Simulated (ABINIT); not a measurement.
# BaTiO3 (P4mm) in ABINIT: single point with PBE

Aim: the single point of BaTiO3 with PBE.

All numbers are computed with ABINIT 10.8.3 (patched build); they aren't measurements. Logs are shortened: lines on timing, memory, paths and dates and some standing lists are left out, and cuts for length are marked. The log counts tension as positive stress, the text compression.

### 1 The structure

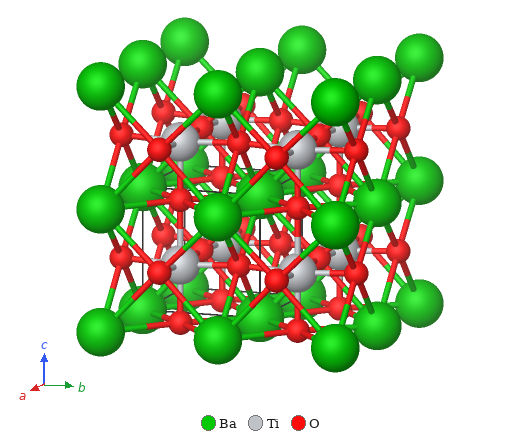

The structure, seen slightly off an axis (barium green, titanium light grey, oxygen red).

### 2 Single point, PBE, spin-orbit coupling, no magnetisation

run.abi reads:

```
# Pseudopotentials
pp_dirpath "./"
pseudos "Ba.GGA_PBE-JTH.xml, Ti.GGA_PBE-JTH.xml, O.GGA_PBE-JTH.xml"

# Structure
acell 3*1.0
rprim
     7.5585265533     0.0000000000     0.0000000000
     0.0000000000     7.5585265533     0.0000000000
     0.0000000000     0.0000000000     7.5929195687
ntypat 3
znucl 56 22 8
natom 5
typat 1 2 3 3 3
xred
     0.0000000000     0.0000000000     0.0000000000
     0.5000000000     0.5000000000     0.4900000000
     0.0000000000     0.5000000000     0.5170000000
     0.5000000000     0.0000000000     0.5170000000
     0.5000000000     0.5000000000     0.0190000000

# Plane-wave basis
ecut 19.0
pawecutdg 38.0

# k points
kptopt 4
ngkpt 5 5 5
nshiftk 1
shiftk 0.0 0.0 0.0

# Exchange and correlation
ixc 11

# Bands and occupations
nband 48
occopt 3
tsmear 0.00183747

# Spin
nspinor 2
nspden 1
pawspnorb 1

# SCF cycle
nstep 100
tolvrs 1.0e-9

# Output
iomode 3
prtwf 0
prtden 0
prteig 0
prtebands 0
enunit 2
prtvol 2
```

Potentials or basis: JTH PAW PBE v2.0.

The run is started by

```sh
$ abinit run.abi > log 2>&1
```

run.abo:

```text
.Version 10.8.3 of ABINIT
 Symmetries : space group P4 (# 75); Bravais tP (primitive tetrag.)
================================================================================
 Values of the parameters that define the memory need of the present run
     intxc =       0    ionmov =       0      iscf =      17    lmnmax =      18
     lnmax =       6     mgfft =      30  mpssoang =       3    mqgrid =    3001
     natom =       5  nloc_mem =       2    nspden =       1   nspinor =       2
    nsppol =       1      nsym =       4    n1xccc =       1    ntypat =       3
    occopt =       3   xclevel =       2
       mpw =        1743          nfft =       27000          nkpt =          35
 PAW method is used; the additional fine FFT grid is defined by:
   mgfftf=        45    nfftf =     91125
================================================================================
================================================================================

--------------------------------------------------------------------------------
------------- Echo of variables that govern the present computation ------------
--------------------------------------------------------------------------------
 -outvars: echo values of preprocessed input variables --------
            acell      1.0000000000E+00  1.0000000000E+00  1.0000000000E+00 Bohr
              amu      1.37327000E+02  4.78800000E+01  1.59994000E+01
             ecut      1.90000000E+01 Hartree
           enunit           2
              ixc          11
           kptopt           4
         kptrlatt        5    0    0      0    5    0      0    0    5
          kptrlen      3.77926328E+01
            natom           5
            nband          48
            ngfft          30      30      30
          ngfftdg          45      45      45
             nkpt          35
          nspinor           2
            nstep         100
             nsym           4
           ntypat           3
           occopt           3
        pawcpxocc           2
        pawecutdg      3.80000000E+01 Hartree
        pawspnorb           1
         pawxcdev           0
           prtden           0
        prtebands           0
           prteig           0
           prtvol           2
            prtwf           0
            rprim      7.5585265533E+00  0.0000000000E+00  0.0000000000E+00
                       0.0000000000E+00  7.5585265533E+00  0.0000000000E+00
                       0.0000000000E+00  0.0000000000E+00  7.5929195687E+00
          spgroup          75
           tolvrs      1.00000000E-09
           tsmear      1.83747000E-03 Hartree
            typat      1  2  3  3  3
           useylm           1
           xangst      0.0000000000E+00  0.0000000000E+00  0.0000000000E+00
                       1.9998999986E+00  1.9998999986E+00  1.9688199987E+00
                       0.0000000000E+00  1.9998999986E+00  2.0773059986E+00
                       1.9998999986E+00  0.0000000000E+00  2.0773059986E+00
                       1.9998999986E+00  1.9998999986E+00  7.6341999948E-02
            xcart      0.0000000000E+00  0.0000000000E+00  0.0000000000E+00
                       3.7792632767E+00  3.7792632767E+00  3.7205305887E+00
                       0.0000000000E+00  3.7792632767E+00  3.9255394170E+00
                       3.7792632767E+00  0.0000000000E+00  3.9255394170E+00
                       3.7792632767E+00  3.7792632767E+00  1.4426547181E-01
             xred      0.0000000000E+00  0.0000000000E+00  0.0000000000E+00
                       5.0000000000E-01  5.0000000000E-01  4.9000000000E-01
                       0.0000000000E+00  5.0000000000E-01  5.1700000000E-01
                       5.0000000000E-01  0.0000000000E+00  5.1700000000E-01
                       5.0000000000E-01  5.0000000000E-01  1.9000000000E-02
            znucl       56.00000   22.00000    8.00000

================================================================================

 chkinp: Checking input parameters for consistency.

================================================================================
== DATASET  1 ==================================================================

[... 903 lines left out ...]
   0.01863    0.01865    0.02825    0.02828    0.05102    0.05115    0.06033    0.06047
   0.06767    0.06813    0.12006    0.12040    0.12583    0.12584    0.14645    0.14646
   0.28544    0.28575    0.28673    0.28682    0.29565    0.29574    0.36418    0.36433
      occupation numbers for kpt#  35
   1.00000    1.00000    1.00000    1.00000    1.00000    1.00000    1.00000    1.00000
   1.00000    1.00000    1.00000    1.00000    1.00000    1.00000    1.00000    1.00000
   1.00000    1.00000    1.00000    1.00000    1.00000    1.00000    1.00000    1.00000
   1.00000    1.00000    1.00000    1.00000    1.00000    1.00000    1.00000    1.00000
   1.00000    1.00000    1.00000    1.00000    1.00000    1.00000    1.00000    1.00000
   0.00000    0.00000    0.00000    0.00000    0.00000    0.00000    0.00000    0.00000
 Fermi (or HOMO) energy (eV) =   5.04466   Average Vxc (eV)= -11.31314
 Eigenvalues (   eV  ) for nkpt=  35  k points:
 kpt#   1, nband= 48, wtk=  0.00800, kpt=  0.0000  0.0000  0.0000 (reduced coord)
 -52.37692  -52.37692  -29.04105  -29.04105  -28.39987  -28.39987  -28.37971  -28.37971
 -20.66871  -20.66871  -12.74769  -12.74769  -12.10144  -12.10144  -12.04402  -12.04402
  -7.10672   -7.10672   -5.27323   -5.27323   -5.27219   -5.27219    1.70958    1.70958
   1.92868    1.92868    1.93727    1.93727    2.93582    2.93582    2.94797    2.94797
   3.03501    3.03501    3.79932    3.79932    3.92748    3.92748    3.93616    3.93616
   5.96089    5.96089    6.16646    6.16646    6.19006    6.19006    8.16478    8.20770
 kpt#   2, nband= 48, wtk=  0.03200, kpt=  0.2000  0.0000  0.0000 (reduced coord)
 -52.37653  -52.37653  -29.04661  -29.04583  -28.40552  -28.40425  -28.38696  -28.38659
 -20.62812  -20.62805  -12.79455  -12.79147  -12.07877  -12.07736  -12.00044  -11.99838
  -7.03359   -7.02795   -5.20805   -5.20801   -5.15722   -5.15462    1.24461    1.25671
   1.69135    1.70449    1.80018    1.80204    2.52371    2.54631    2.62884    2.62997
   2.75988    2.76351    3.16229    3.17940    3.59076    3.60632    3.70823    3.72822
   6.21525    6.21867    6.64680    6.65252    6.68275    6.69508    8.23226    8.23428
 kpt#   3, nband= 48, wtk=  0.03200, kpt=  0.4000  0.0000  0.0000 (reduced coord)
 -52.37589  -52.37589  -29.05529  -29.05480  -28.42099  -28.42023  -28.39002  -28.38981
 -20.56068  -20.56064  -12.95837  -12.95684  -12.05376  -12.05368  -11.79592  -11.79403
[... 213 lines left out ...]
   7.14166    7.15237    7.66861    7.67918    7.70812    7.71998    9.55855    9.56392
 kpt#  34, nband= 48, wtk=  0.03200, kpt= -0.4000  0.2000 -0.2000 (reduced coord)
 -52.37514  -52.37514  -29.06501  -29.06406  -28.42752  -28.42666  -28.40661  -28.40560
 -20.50823  -20.50821  -12.63346  -12.63050  -11.99577  -11.99245  -11.89883  -11.89493
  -7.07068   -7.03482   -5.38626   -5.36798   -5.07098   -5.03778    0.21296    0.21567
   0.88124    0.88647    1.24736    1.26325    1.32499    1.33226    1.72932    1.75962
   2.15764    2.17350    3.13550    3.14363    3.36281    3.36769    3.44962    3.46279
   7.14166    7.15237    7.66861    7.67918    7.70812    7.71998    9.55855    9.56392
 kpt#  35, nband= 48, wtk=  0.03200, kpt=  0.4000  0.4000 -0.2000 (reduced coord)
 -52.37451  -52.37451  -29.07263  -29.07193  -28.42669  -28.42655  -28.42547  -28.42479
 -20.46518  -20.46518  -12.37145  -12.36811  -11.94354  -11.94351  -11.92001  -11.91855
  -7.21282   -7.18438   -5.57672   -5.57671   -5.31415   -5.28052    0.04199    0.04588
   0.50705    0.50744    0.76884    0.76956    1.38821    1.39180    1.64160    1.64543
   1.84147    1.85390    3.26707    3.27621    3.42388    3.42429    3.98497    3.98536
   7.76709    7.77574    7.80244    7.80489    8.04506    8.04755    9.90977    9.91393
 Total charge density [el/Bohr^3]
)     Maximum=    1.4013E+00  at reduced coord.    0.5111    0.5111    0.4889
)Next maximum=    1.4013E+00  at reduced coord.    0.4889    0.5111    0.4889
)     Minimum=   -2.1176E-01  at reduced coord.    0.0000    0.0000    0.0000
)Next minimum=   -1.9042E-01  at reduced coord.    0.0000    0.0000    0.0222
   Integrated=    4.0000E+01

--- !EnergyTerms
iteration_state     : {dtset: 1, }
comment             : Components of total free energy in Hartree
kinetic             :  3.97239792638489E+01
hartree             :  2.94348419612055E+01
xc                  : -2.18774740411771E+01
Ewald energy        : -1.03499980227469E+02
psp_core            :  9.30927814466204E+00
local_psp           : -9.02124748935188E+01
PAW spherical_terms :  3.85466061600506E+00
internal            : -1.33267169176444E+02
'-kT*entropy'       : -2.55618973784813E-11
total_energy        : -1.33267169176469E+02
total_energy_eV     : -3.62638441436940E+03
...

--- !EnergyTermsDC
iteration_state     : {dtset: 1, }
comment             : '"Double-counting" decomposition of free energy'
band_energy         : -1.42973175945865E+01
Ewald energy        : -1.03499980227469E+02
psp_core            :  9.30927814466204E+00
xc_dc               : -2.77217089019384E+01
PAW spherical_terms :  2.94255928852144E+00
internal            : -1.33267169290811E+02
'-kT*entropy'       : -2.55618973784813E-11
total_energy_dc     : -1.33267169290836E+02
total_energy_dc_eV  : -3.62638441748149E+03
...

--- !EnergyTermsWithPAWCore
iteration_state     : {dtset: 1, }
comment             : 'Components of total free energy, including PAW core contributions'
Total energy        : -9.21556827544179E+03
Total energy DC     : -9.21556827555616E+03
Total energy (eV)   : -2.50768387819256E+05
Total energy DC (eV): -2.50768387822368E+05
...

 Cartesian components of stress tensor (hartree/bohr^3)
  sigma(1 1)= -9.70388468E-05  sigma(3 2)=  0.00000000E+00
  sigma(2 2)= -9.70388468E-05  sigma(3 1)=  0.00000000E+00
  sigma(3 3)= -1.29487960E-04  sigma(2 1)=  0.00000000E+00

-Cartesian components of stress tensor (GPa)         [Pressure=  3.1732E+00 GPa]
- sigma(1 1)= -2.85498144E+00  sigma(3 2)=  0.00000000E+00
- sigma(2 2)= -2.85498144E+00  sigma(3 1)=  0.00000000E+00
- sigma(3 3)= -3.80966732E+00  sigma(2 1)=  0.00000000E+00

== END DATASET(S) ==============================================================
================================================================================

 -outvars: echo values of variables after computation  --------
            acell      1.0000000000E+00  1.0000000000E+00  1.0000000000E+00 Bohr
           etotal     -1.3326716929E+02
            fcart     -0.0000000000E+00 -0.0000000000E+00  1.3065847653E-03
                      -0.0000000000E+00 -0.0000000000E+00 -2.7547327354E-03
                      -0.0000000000E+00 -0.0000000000E+00 -2.1835500086E-03
                      -0.0000000000E+00 -0.0000000000E+00 -2.1835500086E-03
                      -0.0000000000E+00 -0.0000000000E+00  5.8152479872E-03
            rprim      7.5585265533E+00  0.0000000000E+00  0.0000000000E+00
                       0.0000000000E+00  7.5585265533E+00  0.0000000000E+00
                       0.0000000000E+00  0.0000000000E+00  7.5929195687E+00
           strten     -9.7038846830E-05 -9.7038846830E-05 -1.2948796024E-04
                       0.0000000000E+00  0.0000000000E+00  0.0000000000E+00
           xangst      0.0000000000E+00  0.0000000000E+00  0.0000000000E+00
                       1.9998999986E+00  1.9998999986E+00  1.9688199987E+00
                       0.0000000000E+00  1.9998999986E+00  2.0773059986E+00
                       1.9998999986E+00  0.0000000000E+00  2.0773059986E+00
                       1.9998999986E+00  1.9998999986E+00  7.6341999948E-02
             xred      0.0000000000E+00  0.0000000000E+00  0.0000000000E+00
                       5.0000000000E-01  5.0000000000E-01  4.9000000000E-01
                       0.0000000000E+00  5.0000000000E-01  5.1700000000E-01
                       5.0000000000E-01  0.0000000000E+00  5.1700000000E-01
                       5.0000000000E-01  5.0000000000E-01  1.9000000000E-02
 Calculation completed.
```

It took 9.1 min on 1 thread of Arm Neoverse N1, shared host; peak memory 0.21 GiB.

Results:

```
Free energy            : -3626.3844 eV
Pressure               : 3.2 GPa
Largest force          : 0.299 eV/Å
Band gap on the k mesh : 1.95 eV, indirect (least direct gap 2.02 eV)
```

Forces on the atoms (eV/Å):
```
Ba   0.000  0.000  0.067
Ti   0.000  0.000 -0.142
O    0.000  0.000 -0.112
O    0.000  0.000 -0.112
O    0.000  0.000  0.299
```

Levels at points of the mesh, in eV from the valence-band top:
```tsv
k point	band 38	band 39	band 40	band 41	band 42	band 43
(0.00, 0.00, 0.00)	-0.09	-0.08	-0.08	1.95	1.95	2.15
```

Caveat: this set's barium file shifts pressures by 1.5 GPa and gaps by 0.1 eV against other sets; an odd mesh through Γ misses points on the zone boundary, where band edges often lie; the atomic spheres overlap.
